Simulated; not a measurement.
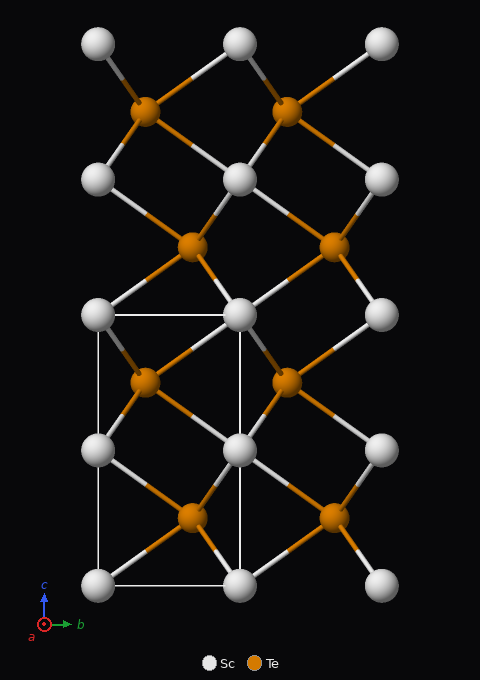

The picture looks along a close-packed row of the hexagonal mesh; c points upwards. Every atom sits on one of the three columns of the mesh; call them A, B, C in the order in which they first turn up. The sequence starts with the first layer at or above the cell's origin.

System ScTe; source of the atomic positions: the input geometry of an electronic-structure calculation (not necessarily at equilibrium).

> List the layers of one repeat.

Sc(A) – Te(B) – Sc(A) – Te(C) (four layers in 6.88 Å).

> How are the Te layers alone stacked?

Te layers alone: BC, the hexagonal close-packed type.

> Which positions between or in the Te layers do the other atoms fill?

Sc: two octahedral sites (per hexagonal cell).

Heights of the layers:

```tsv
layer	atoms (column)	height (Å)	to next (Å)
1	Sc(A)	0.00	1.72
2	Te(B)	1.72	1.72
3	Sc(A)	3.44	1.72
4	Te(C)	5.16	1.72
```

Cost: the run behind this (4 atoms in its input) needed 62 s of wall time on one thread (processor not recorded). The program was a development build.
